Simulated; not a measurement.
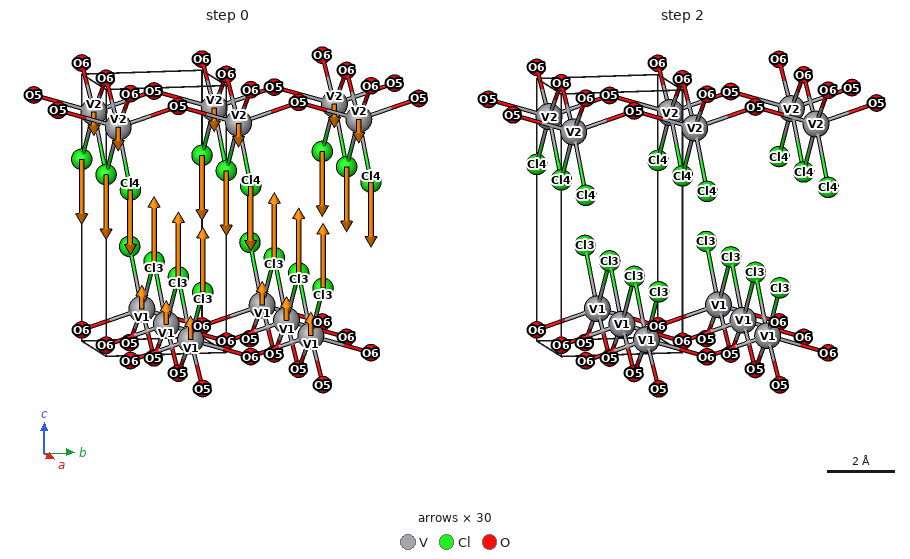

The structure of solid VClO (set up in Pmmn) before (left) and after (right) a relaxation, at one scale. The orange arrows give the displacements (the part carried along by the change of the cell is left out), 30 times their true length.

A ball-and-stick model of the cell of the calculation, repeated 2 × 2 × 1 with one cell outlined, seen slightly off an axis.

Case: volume × 0.97, shape and atoms relaxed.

Level of theory: DFT r2SCAN, scalar-relativistic, plane waves, PAW.

Input
```yaml
crystal:
  lattice:
    - [3.2972773181, 0.0, 0.0]
    - [0.0, 3.7124762962, 0.0]
    - [0.0, 0.0, 8.1156770392]
  atoms:
    - { symbol: V, position: [0.0, 0.5, 0.1122775339], spin: 1.68 }
    - { symbol: V, position: [0.5, 0.0, 0.8877224661], spin: 1.68 }
    - { symbol: Cl, position: [0.5, 0.5, 0.3188847076] }
    - { symbol: Cl, position: [0.0, 0.0, 0.6811152924] }
    - { symbol: O, position: [0.5, 0.5, 0.9582480444] }
    - { symbol: O, position: [0.0, 0.0, 0.0417519556] }
basis:
  ecutwfc: 500
kpoints:
  mp_grid: { grid: [12, 10, 6] }
hamiltonian:
  xc: r2scan
scf:
  occupations: { method: gaussian, width: 0.01 }
output:
  forces: true
  stress: true
  eigenvalues: true
  populations: true
magnetization:
  spin_polarized: true
relax:
  adjacent_minimum: "off"
  f_tol: 0.01
  max_steps: 30
  cell: { stress_tol: 0.1, fix: [volume] }
```

Command:
```bash
dft run input.yaml --threads 2 --pin off --max-ram 5120MiB --backend cpu --events-out ev --progress --plain --runs-dir out
```

Q: Describe what moved and what it gained.

A: The run was cut off at its time limit before it had confirmed the relaxation, so the last structure need not be the relaxed one. The largest moves relative to the cell, 0.067 Å, are those of Cl3 and Cl4. Cl3 goes along +c. Largest moves by element: Cl 0.067 Å, V 0.025 Å, O 0.007 Å. The drawn cell changes at constant volume: a 3.297 → 3.327 Å (+0.9 %), b 3.712 → 3.741 Å (+0.8 %), c 8.116 → 7.983 Å (−1.6 %). Among the contacts that change: V1–Cl3 2.351 → 2.372 Å, V1–O5 2.069 → 2.088 Å, V1–O6 1.942 → 1.958 Å. The space group stays Pmmn (No. 59). After 2 geometry steps the energy has fallen by 28.5 meV per cell of the calculation. The largest force component goes from 0.3 to 0.016 eV/Å. Pressure: 3.66 GPa at the start and 0.68 GPa at the end.

The r2SCAN fixed-volume relaxation behind this (6 atoms in its input) was stopped at its time limit after 4 min of wall time on 2 threads of AMD EPYC 7R43 (Zen 3), with a peak memory of 1.3 GiB. The host was shared, and the program was a development build.
